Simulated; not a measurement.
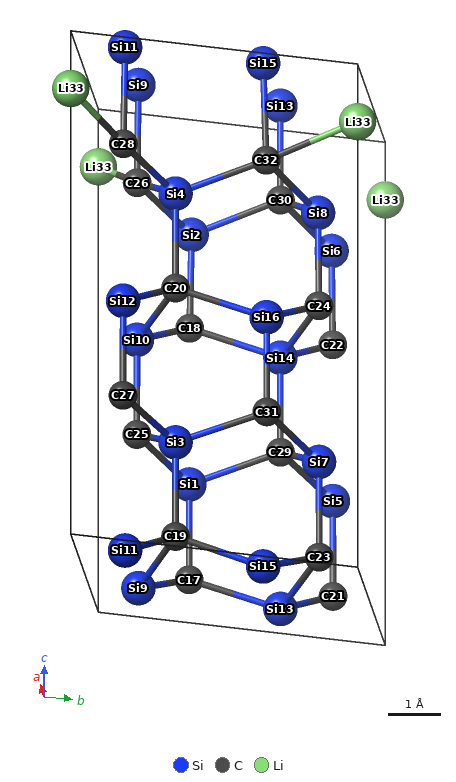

*The input geometry (ball-and-stick view of the cell of the calculation, seen at an oblique angle; atoms are numbered from 1 in the order of the input).*

**Nudged elastic band of LiSi16C16 (part 1 of 3)**

System: LiSi16C16 (defect cell, 33 atoms in the cell).
Method: DFT PBE, scalar-relativistic, plane waves, PAW, no spin polarisation.

The structure derives from a Materials Project entry. It belongs to a series of runs on one base structure; here: climbing-image band for the jump of Li by 2.54 A. Figures and captions count atoms from 1; the log counts them from 0 in places.

### Log
```
Warning: neb: disabling space-group detection — the band's intermediate images generally break the endpoint symmetry, so no spatial operation reduces the k-mesh or symmetrises the density, except that a semilocal band can use its path's symmetry ahead of convergence; time reversal is kept, so that k and −k are solved as one point where they differ and the mesh holds both, and exact exchange and, on two spinor components, a DFT+U term hold to it where the run has them: on two components no moment then forms, and a state that bears one, which a typed moment (crystal.atoms[].spin; refused beside efield: under a hybrid functional) reaches, can lie lower, under hf by electronvolts; crystal.symmetry.detect: false (a key that needs symmetry detection or time reversal refuses this as the deck is read) with time_reversal: false beside it drops time reversal too
Engine: dft, x86_64-unknown-linux-gnu
Pseudopotentials: kind: paw
Pseudopotential: Si, paw, valence charge 4, recommended cutoff 420 eV (normal), Si.paw
Pseudopotential: C, paw, valence charge 4, recommended cutoff 420 eV (normal), C.paw
Pseudopotential: Li, paw, valence charge 3, recommended cutoff 420 eV (normal), Li.paw
Functional definition: PBE
  parameter kappa = 0.804
  parameter beta = 0.06672455060314922
  exchange = pbe_x(kappa = kappa, mu = beta*pi^2/3)
  correlation = pbe_c(beta = beta)
parallel-image band execution: 4 concurrent image workers
NEB image 0
Crystal: 33 atoms, lattice volume = 336.091 Å³
Basis set: ecut = 420 eV, 6579 PW (Γ), exchange–correlation on 90×90×144 points (8 copies of the dense FFT grid, shifted against one another)
Bands: 99, of which v1, the nominal top of the filled ones, is band 66 counted from 1 (65 counted from 0)
Symmetry: 1 space group operations
k-points: 8
Non-local potential: Si, projectors of the file, l = 0: 2, l = 1: 2, l = 2: 2
Non-local potential: C, projectors of the file, l = 0: 2, l = 1: 2, l = 2: 1
Non-local potential: Li, projectors of the file, l = 0: 3, l = 1: 2, l = 2: 1
PAW form: soft (Blöchl's): semilocal exchange-correlation on the pseudo side does not see the compensation charge
PAW one-centre angular grid: Si, 110 points (default); XC on 64 Gauss nodes
PAW one-centre angular grid: C, 110 points (default); XC on 64 Gauss nodes
PAW one-centre angular grid: Li, 110 points (default); XC on 64 Gauss nodes
Initial density: superposition of atomic densities (neutral atoms: chi_scale 0, normalization atom), corrected by the library's trained network
Initial wavefunctions: pseudopotential atomic-orbital guess
Functional: x = pbe(κ = 0.804, μ = 0.2195149727645171), c = pbe(β = 0.06672455060314922)
SCF iter   1: F=—  HF=-14395.109731 eV  |F-HF|=—  |Δ(HF+E_count)|=         —  Δρ=4.30e-3  dr2=2.38e-1  ethr=1.77e-3  ⟨swp⟩=6.1  Hψ=3661  notcnv=0  defer=90
preconditioner: auto → Kerker (q_TF=auto, 2.332 Å⁻¹)  [metal: Δε(μ)=0.015 eV  Ē_g=11.847 eV  σ=0.020 eV  W_gap=0.40  n_scr=66 (ndim 8)  ℏωp=23.0 eV  f_vac=0.000  D(μ)=18.02/eV (n_scr^D=160)]
SCF iter   2: F=—  HF=-14395.090623 eV  |F-HF|=—  |Δ(HF+E_count)|=   1.91e-2  Δρ=2.19e-3  dr2=1.11e-1  ethr=1.82e-4  ⟨swp⟩=1.6  Hψ=917  notcnv=0  defer=154
SCF iter   3: F=—  HF=-14395.080396 eV  |F-HF|=—  |Δ(HF+E_count)|=   1.02e-2  Δρ=7.32e-4  dr2=1.11e-2  ethr=8.45e-5  ⟨swp⟩=2.0  Hψ=634  notcnv=0  defer=158
SCF iter   4: F=—  HF=-14395.079231 eV  |F-HF|=—  |Δ(HF+E_count)|=   1.16e-3  Δρ=2.84e-4  dr2=9.95e-4  ethr=8.48e-6  ⟨swp⟩=2.8  Hψ=939  notcnv=0  defer=214
SCF iter   5: F=—  HF=-14395.079114 eV  |F-HF|=—  |Δ(HF+E_count)|=   1.17e-4  Δρ=1.09e-4  dr2=1.20e-4  ethr=7.59e-7  ⟨swp⟩=2.8  Hψ=1085  notcnv=0  defer=214
SCF iter   6: F=—  HF=-14395.079100 eV  |F-HF|=—  |Δ(HF+E_count)|=   1.45e-5  Δρ=3.12e-5  dr2=9.58e-6  ethr=9.15e-8  ⟨swp⟩=2.8  Hψ=1224  notcnv=0  defer=214
SCF iter   7: F=—  HF=-14395.079249 eV  |F-HF|=—  |Δ(HF+E_count)|=   1.49e-4  Δρ=1.71e-5  dr2=1.74e-6  ethr=7.31e-9  ⟨swp⟩=2.0  Hψ=1162  notcnv=0  defer=214
SCF iter   8: F=—  HF=-14395.079248 eV  |F-HF|=—  |Δ(HF+E_count)|=   1.37e-7  Δρ=3.88e-6  dr2=1.01e-7  ethr=1.33e-9  ⟨swp⟩=2.1  Hψ=943  notcnv=0  defer=214
SCF iter   9: F=-14395.079248 eV  HF=-14395.079248 eV  |F-HF|=2.99e-9  |Δ(HF+E_count)|=   5.03e-9  Δρ=1.26e-6  dr2=7.87e-9  ethr=7.63e-11  ⟨swp⟩=4.0  Hψ=2232  notcnv=0
SCF 1 converged in 9 iterations: F = -14395.079248 eV  dr2 = 7.87e-9
  greatest PAW one-centre occupation: 1.000 electrons in one spin orbital (limit 2), on the Li atom at site 32 (counted from 0), in its partial waves of l = 0
NSCF: frozen V_eff on 8 k-points
NEB image 6
SCF iter   1: F=—  HF=-14395.109076 eV  |F-HF|=—  |Δ(HF+E_count)|=         —  Δρ=4.31e-3  dr2=2.38e-1  ethr=1.77e-3  ⟨swp⟩=6.1  Hψ=3668  notcnv=0  defer=90
preconditioner: auto → Kerker (q_TF=auto, 2.332 Å⁻¹)  [metal: Δε(μ)=0.015 eV  Ē_g=11.847 eV  σ=0.020 eV  W_gap=0.40  n_scr=66 (ndim 8)  ℏωp=23.0 eV  f_vac=0.000  D(μ)=18.01/eV (n_scr^D=160)]
SCF iter   2: F=—  HF=-14395.090600 eV  |F-HF|=—  |Δ(HF+E_count)|=   1.85e-2  Δρ=2.19e-3  dr2=1.11e-1  ethr=1.82e-4  ⟨swp⟩=1.6  Hψ=917  notcnv=0  defer=154
SCF iter   3: F=—  HF=-14395.080471 eV  |F-HF|=—  |Δ(HF+E_count)|=   1.01e-2  Δρ=7.41e-4  dr2=1.16e-2  ethr=8.44e-5  ⟨swp⟩=2.0  Hψ=634  notcnv=0  defer=160
SCF iter   4: F=—  HF=-14395.079242 eV  |F-HF|=—  |Δ(HF+E_count)|=   1.23e-3  Δρ=2.87e-4  dr2=1.02e-3  ethr=8.82e-6  ⟨swp⟩=2.4  Hψ=923  notcnv=0  defer=214
SCF iter   5: F=—  HF=-14395.079126 eV  |F-HF|=—  |Δ(HF+E_count)|=   1.16e-4  Δρ=1.09e-4  dr2=1.24e-4  ethr=7.80e-7  ⟨swp⟩=2.8  Hψ=1061  notcnv=0  defer=214
SCF iter   6: F=—  HF=-14395.079100 eV  |F-HF|=—  |Δ(HF+E_count)|=   2.63e-5  Δρ=2.97e-5  dr2=8.32e-6  ethr=9.47e-8  ⟨swp⟩=2.8  Hψ=1184  notcnv=0  defer=214
SCF iter   7: F=—  HF=-14395.079249 eV  |F-HF|=—  |Δ(HF+E_count)|=   1.49e-4  Δρ=1.55e-5  dr2=1.30e-6  ethr=6.35e-9  ⟨swp⟩=2.0  Hψ=1175  notcnv=0  defer=214
SCF iter   8: F=-14395.079248 eV  HF=-14395.079248 eV  |F-HF|=5.51e-8  |Δ(HF+E_count)|=   1.03e-7  Δρ=3.82e-6  dr2=9.73e-8  ethr=7.63e-11  ⟨swp⟩=3.0  Hψ=2869  notcnv=0
SCF 2 converged in 8 iterations: F = -14395.079248 eV  dr2 = 9.73e-8
[... from here on the iterations of each SCF are left out, up to the last one ...]
NSCF: frozen V_eff on 8 k-points
NEB end point (image 0): max|allowed force component| = 4.839e-2 eV/Å (the criterion of neb.relax_end_points is 1.000e-2)
NEB end point (image 6): max|allowed force component| = 4.840e-2 eV/Å (the criterion of neb.relax_end_points is 1.000e-2)
NEB image 1
preconditioner: auto → Resta (q_TF=auto, 2.332 Å⁻¹)  ε∞=4.8  [insulator: Δε(μ)=0.055 eV  Ē_g=11.850 eV  σ=0.020 eV  W_gap=0.94  n_scr=66 (ndim 8)  ℏωp=23.0 eV  f_vac=0.000  D(μ)=3.00/eV (n_scr^D=10)  ε∞_Penn≈4.8]
preconditioner: auto → Kerker (q_TF=auto, 2.332 Å⁻¹)  [metal: Δε(μ)=0.001 eV  Ē_g=11.865 eV  σ=0.020 eV  W_gap=0.01  n_scr=66 (ndim 8)  ℏωp=23.0 eV  f_vac=0.000  D(μ)=14.12/eV (n_scr^D=134)]
SCF 3 converged in 10 iterations: F = -14394.485403 eV  dr2 = 6.90e-9
NEB image 2
preconditioner: auto → Resta (q_TF=auto, 2.332 Å⁻¹)  ε∞=4.8  [insulator: Δε(μ)=0.132 eV  Ē_g=11.846 eV  σ=0.020 eV  W_gap=1.00  n_scr=66 (ndim 8)  ℏωp=23.0 eV  f_vac=0.000  D(μ)=0.00/eV (n_scr^D=0)  ε∞_Penn≈4.8]
SCF 4 converged in 9 iterations: F = -14393.194667 eV  dr2 = 4.43e-8
NEB image 3
preconditioner: auto → Resta (q_TF=auto, 2.332 Å⁻¹)  ε∞=4.8  [insulator: Δε(μ)=0.191 eV  Ē_g=11.829 eV  σ=0.020 eV  W_gap=1.00  n_scr=66 (ndim 8)  ℏωp=23.0 eV  f_vac=0.000  D(μ)=0.00/eV (n_scr^D=0)  ε∞_Penn≈4.8]
SCF 5 converged in 9 iterations: F = -14392.434020 eV  dr2 = 4.47e-8
NEB image 4
preconditioner: auto → Resta (q_TF=auto, 2.332 Å⁻¹)  ε∞=4.8  [insulator: Δε(μ)=0.139 eV  Ē_g=11.837 eV  σ=0.020 eV  W_gap=0.62  n_scr=66 (ndim 8)  ℏωp=23.0 eV  f_vac=0.000  D(μ)=20.49/eV (n_scr^D=208)  ε∞_Penn≈4.8]
SCF 6 converged in 8 iterations: F = -14393.132921 eV  dr2 = 2.18e-8
NEB image 5
preconditioner: auto → Resta (q_TF=auto, 2.332 Å⁻¹)  ε∞=4.8  [insulator: Δε(μ)=0.057 eV  Ē_g=11.845 eV  σ=0.020 eV  W_gap=0.95  n_scr=66 (ndim 8)  ℏωp=23.0 eV  f_vac=0.000  D(μ)=2.51/eV (n_scr^D=2)  ε∞_Penn≈4.8]
SCF 7 converged in 7 iterations: F = -14394.508834 eV  dr2 = 6.68e-8
NEB iter   1: max|band force component| = 4.547e0 eV/Å  barrier→ = 2.6452 eV  barrier← = 2.6452 eV  Δτ_max = 0.0543 Å  (60 SCF iters)
NEB image 1
Initial density: handed on by an earlier stage of this run
Initial wavefunctions: those handed on with the density
preconditioner: auto → Resta (q_TF=auto, 2.332 Å⁻¹)  ε∞=4.8  [insulator: Δε(μ)=0.063 eV  Ē_g=11.865 eV  σ=0.020 eV  W_gap=0.97  n_scr=66 (ndim 8)  ℏωp=23.0 eV  f_vac=0.000  D(μ)=1.66/eV (n_scr^D=2)  ε∞_Penn≈4.8]
preconditioner: auto → Kerker (q_TF=auto, 2.332 Å⁻¹)  [metal: Δε(μ)=0.001 eV  Ē_g=11.865 eV  σ=0.020 eV  W_gap=0.02  n_scr=66 (ndim 8)  ℏωp=23.0 eV  f_vac=0.000  D(μ)=14.30/eV (n_scr^D=134)]
SCF 8 converged in 9 iterations: F = -14394.658728 eV  dr2 = 3.65e-8
NEB image 2
preconditioner: auto → Resta (q_TF=auto, 2.332 Å⁻¹)  ε∞=4.8  [insulator: Δε(μ)=0.126 eV  Ē_g=11.861 eV  σ=0.020 eV  W_gap=1.00  n_scr=66 (ndim 8)  ℏωp=23.0 eV  f_vac=0.000  D(μ)=0.00/eV (n_scr^D=0)  ε∞_Penn≈4.8]
SCF 9 converged in 8 iterations: F = -14393.661532 eV  dr2 = 4.81e-8
NEB image 3
preconditioner: auto → Resta (q_TF=auto, 2.332 Å⁻¹)  ε∞=4.8  [insulator: Δε(μ)=0.153 eV  Ē_g=11.849 eV  σ=0.020 eV  W_gap=1.00  n_scr=66 (ndim 8)  ℏωp=23.0 eV  f_vac=0.000  D(μ)=0.00/eV (n_scr^D=0)  ε∞_Penn≈4.8]
SCF 10 converged in 7 iterations: F = -14393.029790 eV  dr2 = 7.53e-8
NEB image 4
preconditioner: auto → Kerker (q_TF=auto, 2.332 Å⁻¹)  [metal: Δε(μ)=0.000 eV  Ē_g=11.850 eV  σ=0.020 eV  W_gap=0.01  n_scr=66 (ndim 8)  ℏωp=23.0 eV  f_vac=0.000  D(μ)=14.32/eV (n_scr^D=134)]
SCF 11 converged in 9 iterations: F = -14393.560406 eV  dr2 = 9.26e-9
NEB image 5
preconditioner: auto → Resta (q_TF=auto, 2.332 Å⁻¹)  ε∞=4.8  [insulator: Δε(μ)=0.022 eV  Ē_g=11.860 eV  σ=0.020 eV  W_gap=0.54  n_scr=66 (ndim 8)  ℏωp=23.0 eV  f_vac=0.000  D(μ)=14.48/eV (n_scr^D=134)  ε∞_Penn≈4.8]
SCF 12 converged in 8 iterations: F = -14394.660044 eV  dr2 = 6.69e-9
NEB iter   2: max|band force component| = 2.228e0 eV/Å  barrier→ = 2.0495 eV  barrier← = 2.0495 eV  Δτ_max = 0.0628 Å  (41 SCF iters)
[... from here on the SCF iterations and repeated set-up lines of each step are left out, up to the last step ...]
NEB image 1
SCF 13 converged in 8 iterations: F = -14394.686449 eV  dr2 = 6.50e-8
NEB image 2
SCF 14 converged in 7 iterations: F = -14393.785894 eV  dr2 = 1.44e-8
NEB image 3
SCF 15 converged in 7 iterations: F = -14393.246598 eV  dr2 = 2.91e-8
NEB image 4
SCF 16 converged in 9 iterations: F = -14393.735996 eV  dr2 = 7.81e-8
NEB image 5
SCF 17 converged in 8 iterations: F = -14394.709230 eV  dr2 = 1.54e-8
NEB iter   3: max|band force component| = 2.731e-1 eV/Å  barrier→ = 1.8327 eV  barrier← = 1.8327 eV  CI = image 3  Δτ_max = 0.0226 Å  (39 SCF iters)
NEB image 1
SCF 18 converged in 6 iterations: F = -14394.676127 eV  dr2 = 8.88e-8
NEB image 2
SCF 19 converged in 6 iterations: F = -14393.762755 eV  dr2 = 2.22e-8
NEB image 3
SCF 20 converged in 6 iterations: F = -14393.254018 eV  dr2 = 3.72e-8
NEB image 4
SCF 21 converged in 8 iterations: F = -14393.776856 eV  dr2 = 1.92e-8
NEB image 5
SCF 22 converged in 6 iterations: F = -14394.724383 eV  dr2 = 9.11e-8
NEB iter   4: max|band force component| = 1.095e-1 eV/Å  barrier→ = 1.8252 eV  barrier← = 1.8252 eV  CI = image 3  Δτ_max = 0.0043 Å  (32 SCF iters)
NEB image 1
preconditioner: auto → Resta (q_TF=auto, 2.332 Å⁻¹)  ε∞=4.8  [insulator: Δε(μ)=0.037 eV  Ē_g=11.863 eV  σ=0.020 eV  W_gap=0.80  n_scr=66 (ndim 8)  ℏωp=23.0 eV  f_vac=0.000  D(μ)=8.18/eV (n_scr^D=42)  ε∞_Penn≈4.8]
SCF 23 converged in 5 iterations: F = -14394.676046 eV  dr2 = 8.05e-8
NEB image 2
preconditioner: auto → Resta (q_TF=auto, 2.332 Å⁻¹)  ε∞=4.8  [insulator: Δε(μ)=0.132 eV  Ē_g=11.855 eV  σ=0.020 eV  W_gap=1.00  n_scr=66 (ndim 8)  ℏωp=23.0 eV  f_vac=0.000  D(μ)=0.00/eV (n_scr^D=0)  ε∞_Penn≈4.8]
SCF 24 converged in 5 iterations: F = -14393.763822 eV  dr2 = 3.15e-8
NEB image 3
preconditioner: auto → Resta (q_TF=auto, 2.332 Å⁻¹)  ε∞=4.8  [insulator: Δε(μ)=0.171 eV  Ē_g=11.841 eV  σ=0.020 eV  W_gap=1.00  n_scr=66 (ndim 8)  ℏωp=23.0 eV  f_vac=0.000  D(μ)=0.00/eV (n_scr^D=0)  ε∞_Penn≈4.8]
SCF 25 converged in 5 iterations: F = -14393.254538 eV  dr2 = 1.38e-8
NEB image 4
preconditioner: auto → Kerker (q_TF=auto, 2.332 Å⁻¹)  [metal: Δε(μ)=0.001 eV  Ē_g=11.844 eV  σ=0.020 eV  W_gap=0.03  n_scr=66 (ndim 8)  ℏωp=23.0 eV  f_vac=0.000  D(μ)=15.14/eV (n_scr^D=134)]
preconditioner: auto → Resta (q_TF=auto, 2.332 Å⁻¹)  ε∞=4.8  [insulator: Δε(μ)=0.118 eV  Ē_g=11.840 eV  σ=0.020 eV  W_gap=0.50  n_scr=66 (ndim 8)  ℏωp=23.0 eV  f_vac=0.000  D(μ)=15.42/eV (n_scr^D=134)  ε∞_Penn≈4.8]
SCF 26 converged in 6 iterations: F = -14393.777361 eV  dr2 = 1.19e-8
NEB image 5
iter 1 solved again at ethr=2.01e-7 eV; its pass at ethr=3.10e-3 eV (dr2=2.63e-4 eV) is discarded
SCF iter   1: F=—  HF=-14394.723886 eV  |F-HF|=—  |Δ(HF+E_count)|=         —  Δρ=1.61e-4  dr2=2.65e-4  ethr=2.01e-7  ⟨swp⟩=2.0  Hψ=2444  notcnv=0
preconditioner: auto → Resta (q_TF=auto, 2.332 Å⁻¹)  ε∞=4.8  [insulator: Δε(μ)=0.138 eV  Ē_g=11.862 eV  σ=0.020 eV  W_gap=0.66  n_scr=66 (ndim 8)  ℏωp=23.0 eV  f_vac=0.000  D(μ)=19.28/eV (n_scr^D=196)  ε∞_Penn≈4.8]
SCF iter   2: F=—  HF=-14394.723884 eV  |F-HF|=—  |Δ(HF+E_count)|=   1.70e-6  Δρ=1.00e-4  dr2=1.68e-4  ethr=2.01e-7  ⟨swp⟩=2.0  Hψ=806  notcnv=0
SCF iter   3: F=—  HF=-14394.723888 eV  |F-HF|=—  |Δ(HF+E_count)|=   4.18e-6  Δρ=4.87e-5  dr2=8.11e-6  ethr=1.28e-7  ⟨swp⟩=1.0  Hψ=792  notcnv=0
SCF iter   4: F=—  HF=-14394.724172 eV  |F-HF|=—  |Δ(HF+E_count)|=   2.84e-4  Δρ=9.97e-6  dr2=3.21e-7  ethr=6.19e-9  ⟨swp⟩=2.0  Hψ=1161  notcnv=0
SCF iter   5: F=-14394.724172 eV  HF=-14394.724172 eV  |F-HF|=1.41e-8  |Δ(HF+E_count)|=   1.68e-8  Δρ=3.00e-6  dr2=3.64e-8  ethr=7.63e-11  ⟨swp⟩=4.0  Hψ=2363  notcnv=0
SCF 27 converged in 5 iterations: F = -14394.724172 eV  dr2 = 3.64e-8
NEB image 1
NSCF: frozen V_eff on 8 k-points
NEB image 2
NSCF: frozen V_eff on 8 k-points
NEB image 4
NSCF: frozen V_eff on 8 k-points
NEB image 5
NSCF: frozen V_eff on 8 k-points
NEB image 3
NSCF: frozen V_eff on 8 k-points
the band table was solved once a step of the walk had ended and its energy, with any forces and stress, was formed, with the checks that follow a solve (3385 applications of the Hamiltonian). They found nothing against the state; the energy, forces and stress were not computed again (output.eigenvalues in the input reference)
NEB iter   5: max|band force component| = 3.320e-2 eV/Å  barrier→ = 1.8247 eV  barrier← = 1.8247 eV  CI = image 3  Δτ_max = 0.0000 Å  (26 SCF iters)
```

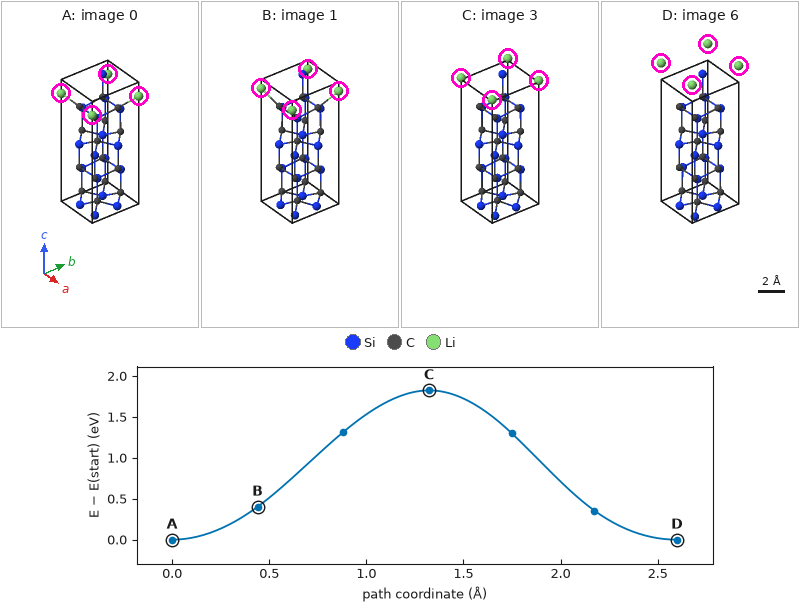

*Images of the last band (counted from 0; ball-and-stick, simulation cell, seen slightly off an axis), with the moving atom and its periodic copies ringed, above the energy along the path; the line is a cubic interpolation that uses the forces.*

The highest image is number 3, 1.825 eV above the start and 1.825 eV above the end (the climbing image); start and end have the same energy. The path is 2.60 Å long, and Li33 moves most (2.54 Å). The band converged in 5 iterations.

```
SCF converged after 5 iterations
Free energy (F): -14393.254538 eV
Harris-Foulkes:  -14393.254538 eV  (|F-HF|=6.80e-9)
Internal energy: -14393.254538 eV  (E = F + TS)
E sigma→0 (E₀):  -14393.254538 eV
Fermi energy:    12.313054 eV
--- Per-component energies (eV) ---
  E_band       = 398.053830
  E_kinetic    = 2201.001840
  E_local      = -1805.171888  (includes V_loc(G=0)·N_el)
  E_nonlocal   = 796.229022
  E_hartree    = 566.048134
  E_xc         = -1700.729720
  E_vxc        = -1766.479933  (∫ρ·V_xc dr)
  E_paw        = -9814.158597  (= ΣΔE_a)
  E_vpaw       = -159.622209  (= ΣTr[D̂ρ^β])
  E_aug_tail   = 0.000219  (compensation charges beyond the density's cutoff)
  E_ewald      = -4636.473548
  E_smearing   = -0.000000  (= −TS)
  E_closure    = -0.000000  (closes the sum)
  Σ components = -14393.254538   (vs F -14393.254538, Δ=0.00e0)
```

A run of the PBE path search behind this (33 atoms in its input) took 1.9 min of wall time on 4 threads of AMD EPYC 7B13 (Zen 3), with a peak memory of 2.1 GiB. Command: `dft run input.yaml --threads 4 --pin off --max-ram 8192MiB --backend cpu --events-out ev --progress --plain --runs-dir out`. The host was shared, so the time is rough. The program was a development build.
